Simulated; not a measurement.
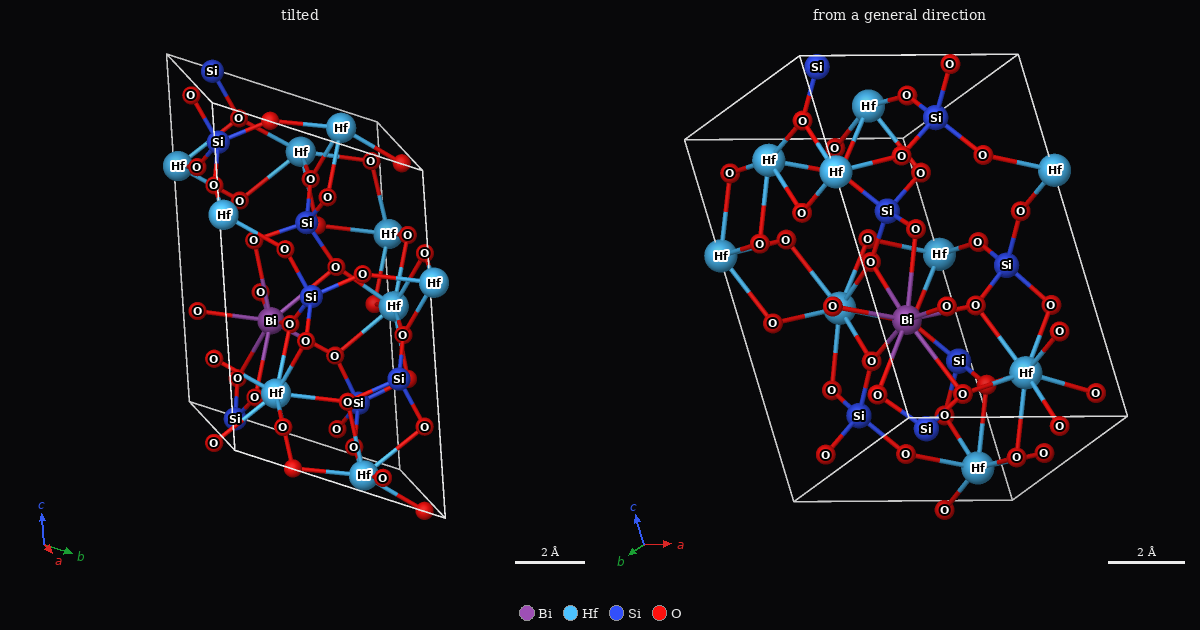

A ball-and-stick rendering, viewed slightly off an axis and from a general direction. The supercell is outlined; an atom on or near a face, edge or corner is repeated at each equivalent position. The host is HfSiO4, in a cell of 36 sites, and the cell carries a charge of -1.

Q: Describe the defect.

A: Bismuth on a hafnium site (a substitutional impurity). It is bonded to eight O at about 2.2 to 2.5 Å. Some metal-metal contacts may not be counted.

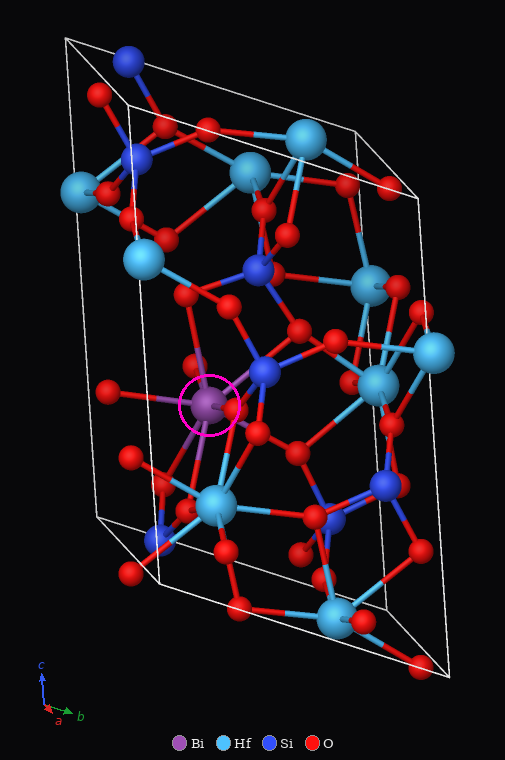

The same cell with a ring at the defect's site.

The atoms were relaxed in the host's cell with DFT PBE, scalar-relativistic, plane waves, PAW.

The PBE relaxation behind this (36 atoms in its input) took 27 s (wall time) on 8 threads of Arm Neoverse V1, with a peak memory of 1.7 GiB. The machine was shared with other jobs. The program was a development build.
